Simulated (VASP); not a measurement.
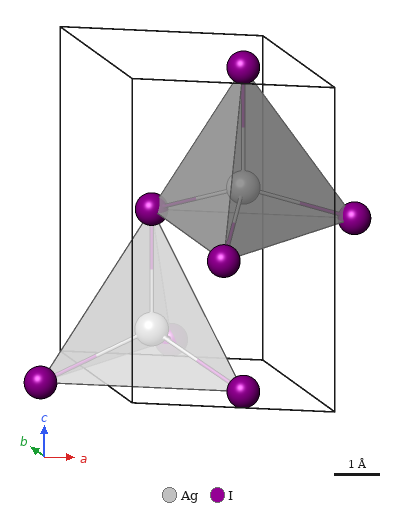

Starting structure of a crystal of AgI (set up in P6_3mc). Style: polyhedral. Shown: the cell of the calculation, slightly off an axis.

The run lets cell and atoms move.

The calculation used Kohn-Sham DFT of a periodic cell, PBE with D3(BJ), VASP PAW PBE potentials, recommended in VASP.

Input file:
```
PREC     = Accurate       # precision mode
ENCUT    = 600            # plane-wave cutoff, eV
EDIFF    = 1E-6           # SCF threshold, eV
ISMEAR   = 0              # smearing method
SIGMA    = 0.03           # smearing width, eV
LREAL    = False          # projectors in reciprocal space
LASPH    = True           # aspherical terms in the spheres
NELM     = 80             # most SCF steps
ALGO     = Normal         # electronic algorithm
ISIF     = 3              # what is computed and relaxed
LWAVE    = False          # write WAVECAR
LCHARG   = False          # write CHGCAR
GGA      = PE             # functional
IVDW     = 12             # dispersion correction
IBRION   = 2              # ionic algorithm
NSW      = 90             # ionic steps
EDIFFG   = -0.01          # ionic threshold
```

Run as
```bash
cat potpaw_PBE.64/Ag/POTCAR potpaw_PBE.64/I/POTCAR > POTCAR
mpirun -np 1 vasp_std > vasp.out
```

The structure:
```xyz
4
Lattice="4.5900 0.0000 0.0000 -2.2950 3.9751 0.0000 0.0000 0.0000 7.5200" Properties=species:S:1:pos:R:3 pbc="T T T"
Ag    2.2950    1.3250    4.7376
Ag    0.0000    2.6500    0.9776
I     2.2950    1.3250    0.0000
I     0.0000    2.6500    3.7600
```

Where does the relaxation end?

Answer. The largest moves relative to the cell, 0.005 Å, are those of Ag and I atoms. Largest moves by element: I 0.005 Å, Ag 0.005 Å. The drawn cell changes as follows: a = b 4.590 → 4.575 Å (−0.3 %), c 7.520 → 7.558 Å (+0.5 %); the volume changes by −0.1 %. Among the contacts that change: Ag–I 2.782 → 2.806 Å, Ag–I 2.825 → 2.815 Å. The space group stays P6_3mc (No. 186). The energy falls by 2.3 meV per cell of the calculation in 2 geometry steps. Largest force component: 0.08 eV/Å at the start, 0.0083 eV/Å at the end. Pressure: −0.03 GPa at the start and 0.01 GPa at the end. It ran on 1 thread of AMD EPYC 9R45 (Zen 5), on a shared host.

Timing: the PBE+D3(BJ) cell relaxation behind this (4 atoms in its input) took 3 min of wall time on one MPI rank of AMD EPYC 9R45 (Zen 5). The machine was shared, so the time is rough.
